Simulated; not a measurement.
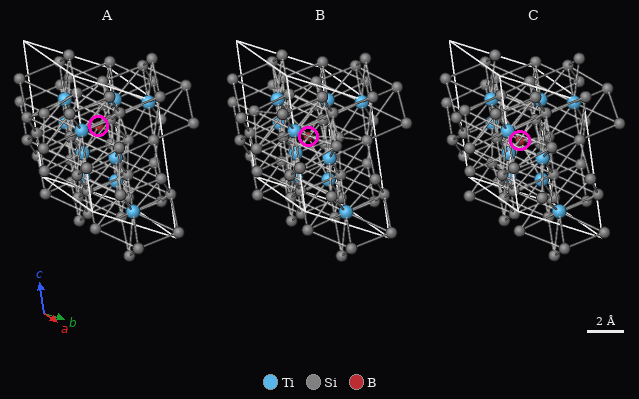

3 geometries from a converged minimum-energy path of a defect cell of composition Ti8Si16B (25 atoms in the cell), shuffled. Style: ball-and-stick. Shown: the simulation cell (origin moved), slightly off an axis. The moving atom is ringed, with any periodic copies. Bonds to atoms that aren't drawn are left out.

Level of theory: DFT PBE, scalar-relativistic, plane waves, PAW. Settings: plane-wave cutoff 420 eV; k-point mesh 4 × 4 × 4; Gaussian smearing 0.1 eV; 5 movable images; climbing image.

Which frame is the top of the path?

Answer. A. In order along the path, whose images run from 0 to 6: C (image 0, 0.00 eV), B (image 1, +0.33 eV), A (image 3, +2.30 eV). The B atom travels furthest, 2.45 Å from end to end, along [1 0 1], on a straight line. At the highest image its nearest neighbour (Si) is 1.82 Å away, against 2.00 Å at the start, and the surrounding atoms stand up to 0.33 Å off the mean of their end positions.

Limits of the set-up: the periodic images lie only 7.7 Å apart, so the values are limited by the cell's size.

Cost: 35 min on 4 threads of Intel(R) Xeon(R) Processor @ 2.50GHz (Skylake/Cascade Lake), on a shared host, peak memory 4.9 GiB.
